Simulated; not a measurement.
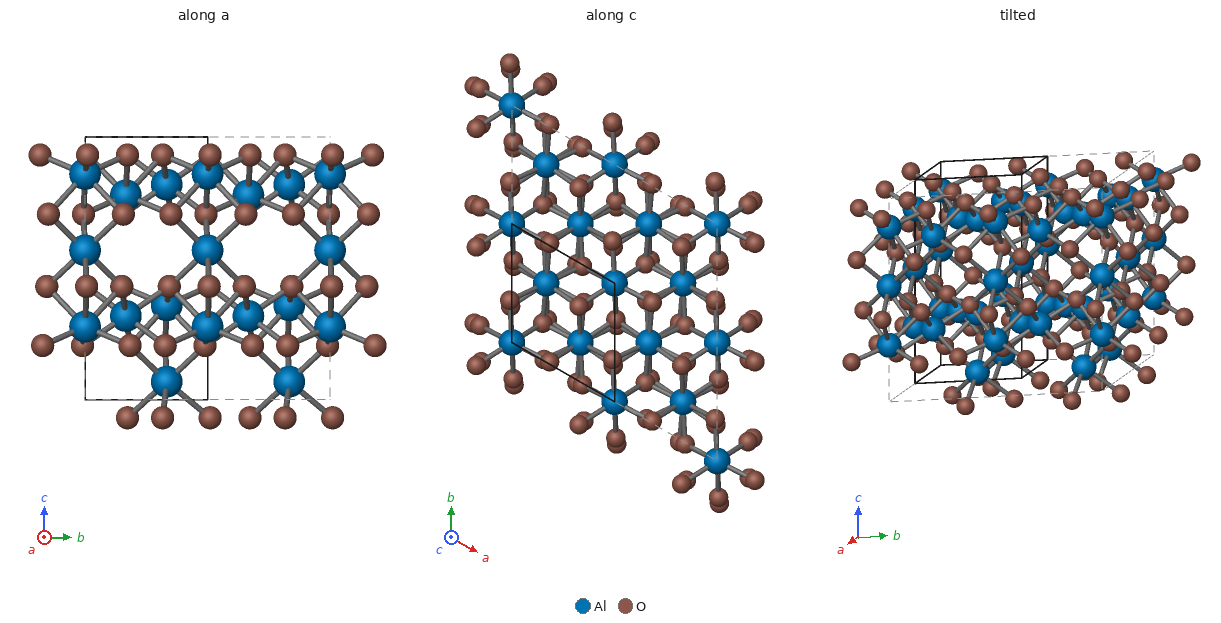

Structure drawing (ball-and-stick), viewed along the a axis, along the c axis and slightly off an axis. A block of 2×2×1 cells is shown, with one conventional unit cell in solid outline. Some atoms of the next cells are drawn as well.

Chemical formula Al$_{2}$O$_{3}$. The symmetry is that of P3 (No. 143), on a primitive hexagonal lattice. The cell comprises 4 formula units: 8 Al, 12 O. Counting atoms within bonding range gives coordination numbers of Al 6 to 7 (mean 6.2) and O 4. Some metal-metal contacts may not be counted.

Its origin is a structure listed in the Materials Project. The cell was then strained or its atoms displaced on purpose. It was run through an electronic-structure code as a DFT input.

At this level of theory the cell isn't at rest (forces up to 5.4 eV/Å), so its distances can differ from those at equilibrium, the more so the softer the solid.

Timing: the LDA single point behind this (20 atoms in its input) took 47 s (wall time) on 2 threads of Intel Xeon Platinum 8259CL (Skylake/Cascade Lake), with a peak memory of 0.78 GiB. The host was shared with other jobs. The program was a development build.
